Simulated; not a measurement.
Input of the run:

```
crystal:
  lattice:
    - [3.5951579333, 0.0, 0.0]
    - [0.0, 3.5951579333, 0.0]
    - [0.0, 0.0, 3.5951579333]
  atoms:
    - { symbol: Co, position: [0.5, 0.5, 0.0], spin: -3.0 }
    - { symbol: Co, position: [0.5, 0.0, 0.5], spin: -3.0 }
    - { symbol: Co, position: [0.0, 0.5, 0.5], spin: -3.0 }
    - { symbol: W, position: [0.0, 0.0, 0.0] }
basis:
  ecutwfc: 500
kpoints:
  mp_grid: { grid: [12, 12, 12] }
  band_path:
    path:
      - [[0.0, 0.0, 0.0], [0.0, 0.5, 0.0], [0.5, 0.5, 0.0], [0.0, 0.0, 0.0], [0.5, 0.5, 0.5], [0.0, 0.5, 0.0]]
      - [[0.5, 0.5, 0.5], [0.5, 0.5, 0.0]]
    npoints: 14
hamiltonian:
  xc: r2scan
scf:
  occupations: { method: gaussian, width: 0.1 }
  n_extra_bands: 10
output:
  forces: true
  stress: true
  eigenvalues: true
  populations: true
  dos: { projected: true, de: 0.02, nscf_kmesh: { grid: [18, 18, 18] } }
  bader: true
  write_density: true
  write_potential: true
  elf: true
  volumetric_format: npy
magnetization:
  spin_polarized: true
```

Run as:
```bash
dft run input.yaml --threads 1 --pin off --max-ram 2560MiB --backend cpu --events-out ev --progress --plain --runs-dir out
```

What will the band structure and density of states look like? The path is Γ–X–M–Γ–R–X|R–M.

A metal: 5 spin-up and 3 spin-down bands cross the Fermi level along this path. Bands cross the Fermi level on every line of the path. At M the nearest levels lie 0.17 eV below and 0.26 eV above the Fermi level. The density of states at the Fermi level isn't well fixed here: it changes fast, and within 0.3 eV it runs from 0.71 to 4.8 per eV and cell.

The run may have settled in a state above the lowest, so this need not be the ground state. The cell is at −7 GPa in this functional. Spin-orbit coupling is left out, which matters for W.

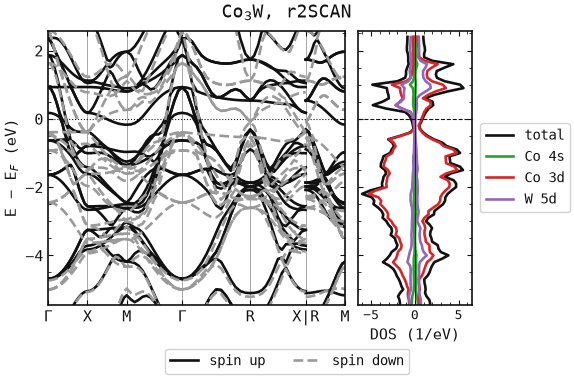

Band structure and density of states. Energies are counted from the Fermi level. The partial curves are projected on Löwdin-orthogonalised atomic shells. Spin-down states are drawn negative.

Time and hardware: the r2SCAN single point behind this (4 atoms in its input) needed 2.6 min on one thread of AMD EPYC 7R43 (Zen 3), with a peak memory of 0.83 GiB. The host was shared with other jobs. The program was a development build.
